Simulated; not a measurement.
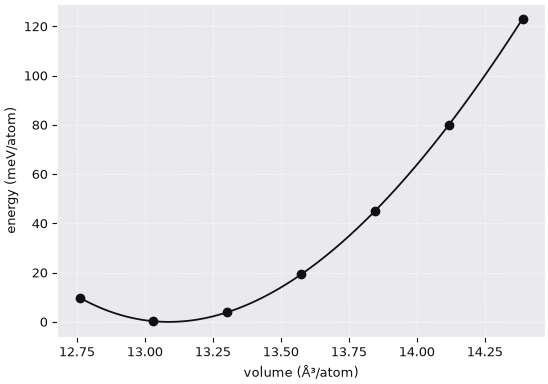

The plot gives the computed energy against volume for Ru, space group P6_3/mmc (No. 194).

Starting cell:
```xyz
2
Lattice="2.7058 0.0000 0.0000 -1.3529 2.3433 0.0000 0.0000 0.0000 4.2819" Properties=species:S:1:pos:R:3 pbc="T T T"
Ru    1.3529    0.7811    3.2114
Ru    0.0000    1.5622    1.0705
```

How it was computed, with an electronic-structure code: plane-wave DFT, no spin polarisation; energies at scaled volumes of the given cell, shape and fractions fixed, counted from the fit's minimum, third-order Birch-Murnaghan fit. Level: LDA.

```csv
setting,value
k mesh,11×11×6
occupations,Fermi–Dirac
smearing width,0.05 eV
potentials,built-in PAW
wave cutoff,420 eV
density cutoff,1680 eV
```

From this curve and the settings, what does the calculation give for the pressure at the same points?

The pressure falls from 9.88 GPa at volume 12.76 Å³/atom to −27.64 GPa at 14.39 Å³/atom, and changes sign near 13.09 Å³/atom.

```csv
volume (Å³/atom),pressure (GPa)
12.76,9.88
13.03,1.61
13.30,-5.74
13.57,-12.25
13.85,-18.02
14.12,-23.13
14.39,-27.64
```

Limits of the calculation: the atomic fractions, and in a volume scan the shape, are frozen while scaling, which makes layered, chain and framework solids too stiff.

Time and hardware: the LDA equation of state behind this (2 atoms in its input) took 6.5 s (wall time) on 2 threads of Intel Xeon Platinum 8375C (Ice Lake). The host was shared with other jobs. The program was a development build.
